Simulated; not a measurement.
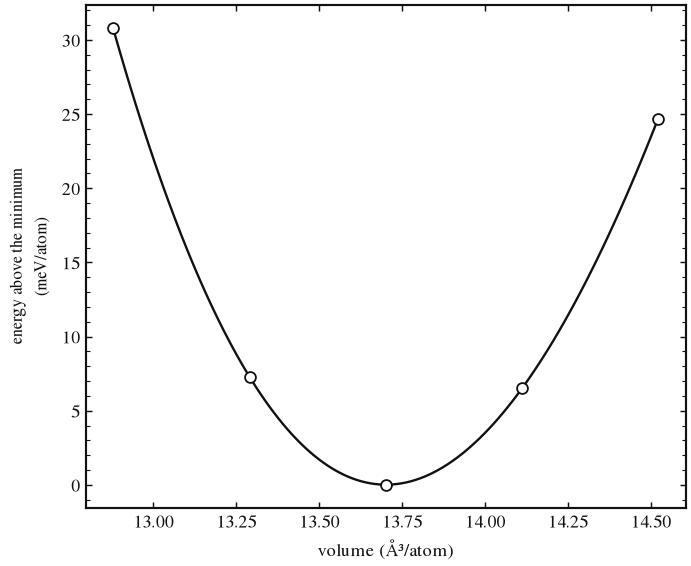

The plot gives the computed energy above the minimum against volume for Al₂Ru, space group Fddd (No. 70).

Structure:
```xyz
6
Lattice="0.0000 3.9876 4.3851 2.3506 0.0000 4.3851 2.3506 3.9876 0.0000" Properties=species:S:1:pos:R:3 pbc="T T T"
Al    1.1753    0.6296    2.1925
Al    1.1753    3.3580    2.1925
Al    2.3506    1.3642    4.3851
Al    2.3506    6.6111    4.3851
Ru    3.5259    5.9815    6.5776
Ru    2.3506    3.9876    4.3851
```

Calculation: third-order Birch-Murnaghan fit to density functional energies at scaled volumes of the given relaxed cell, shape and atoms relaxed at each volume (as far as symmetry leaves them free); energies count from the fitted minimum; plane waves with PAW datasets, Γ-centred k mesh. Level: PBEsol, no spin polarisation.

wave cutoff 420 eV; k mesh 10×10×10; occupations Gaussian; smearing width 0.01 eV.

From this curve and the settings, what does the calculation give for the pressure and gap on the k mesh at the same points?

The pressure falls from 12.66 GPa at volume 12.879 Å³/atom to −9.15 GPa at 14.523 Å³/atom, and changes sign near 13.70 Å³/atom. The gap on the k mesh stays open and runs from 0.106 eV at volume 12.879 Å³/atom to 0.061 eV at 14.523 Å³/atom.

```tsv
volume (Å³/atom)	pressure (GPa)	gap on the k mesh (eV)
12.879	12.66	0.106
13.290	5.82	0.094
13.701	0.00	0.084
14.112	-4.94	0.073
14.523	-9.15	0.061
```

Caveats: a crossing between the sampled k points may be missed.

Wall time of the runs with 6 atoms in the input, where recorded: PBEsol cell relaxation, 29 s on 2 threads; PBEsol fixed-volume relaxation (4 runs), 43 to 47 s each on one thread. They ran on Intel Xeon 6975P-C (Granite Rapids). Launch command of the longest: `dft run input.yaml --threads 1 --pin off --max-ram 2560MiB --backend cpu --events-out ev --progress --plain --runs-dir out`. Each time covers all that its run computed. The hosts were shared, so the times are rough. The program was a development build.
